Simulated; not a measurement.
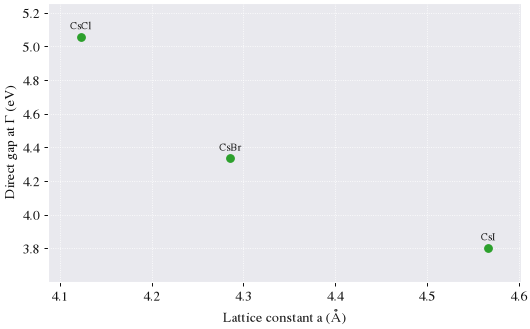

Direct gap at Γ, for three CsCl-type crystals against the lattice constant, each in its database cell. All by the program with PBEsol, without spin-orbit coupling, no moments; potentials: built-in PAW set (CsCl and CsBr); built-in PAW (CsI).

> How does the value at Γ change from Cl to I?

CsCl 5.06, CsBr 4.34 and CsI 3.80 eV: it falls at each step to the heavier element.

```
compound  a (Å)  k mesh  Γ (eV)  smallest gap found (eV)
    CsCl  4.123   6×6×6    5.06                     5.06
    CsBr  4.286   6×6×6    4.34                     4.34
     CsI  4.567   6×6×6    3.80                     3.72
```

The PAW data sets were made with another functional. LDA, GGA and most meta-GGA functionals understate gaps. Spin-orbit coupling is left out, which matters for Cs, I and Br. In CsI the smallest gap is indirect or lies off these points.

Run times: 3 timed runs behind this (inputs of 2 atoms) took 2.7 to 4.2 s of wall time each, on 1 to 2 threads of AMD EPYC 7R13 (Zen 3) or Arm Neoverse V1 (where recorded). For example: PBEsol band structure, 2.7 s on 2 threads. Some hosts were shared with other jobs. The program was a development build.
